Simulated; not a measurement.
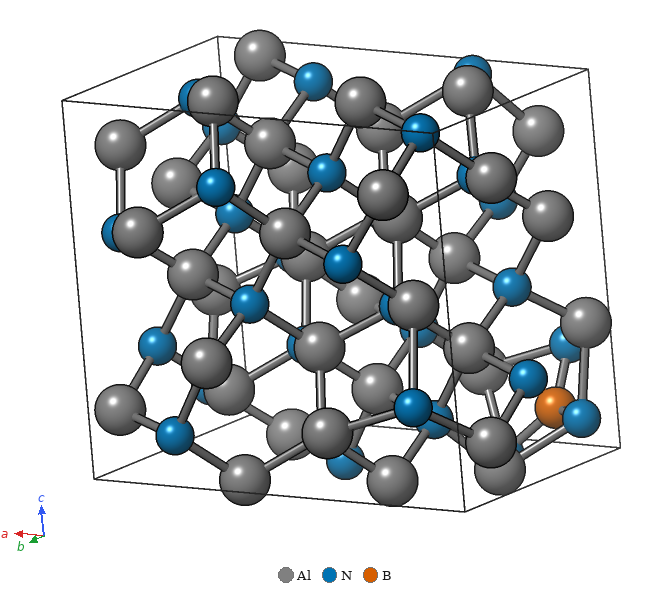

The image is a ball-and-stick drawing of a crystal, viewed from a general direction. The lines enclose the simulation cell; boundary atoms appear with their images. Cell: a = 8.023 Å, b = 8.023 Å, c = 8.023 Å, α = 85.02°, β = 85.02°, γ = 85.02°.

- The material is Al24BN24.
- The atoms follow space group R3 (No. 146); the Bravais lattice is rhombohedral (trigonal R).
- The cell has 49 atoms, namely 24 Al, 1 B, 24 N.
- Each Al has four N at about 1.8 to 2.2 Å. B bonds to three N in a trigonal planar arrangement at about 1.5 Å.
- The coordination, counted out to bonding distance, is N 4 to 5 (mean 4.1).
- The bonds build a three-dimensional framework.

The model was built from a structure listed in the Materials Project, repeated into a supercell with a point defect put in. The atoms were relaxed in a fixed cell with DFT PBE, scalar-relativistic, plane waves, PAW.

A run of the PBE relaxation behind this (49 atoms in its input) needed 64 s of wall time on 4 threads of Arm Neoverse V1, with a peak memory of 1 GiB. The host was shared, so the time is rough. The program was a development build.
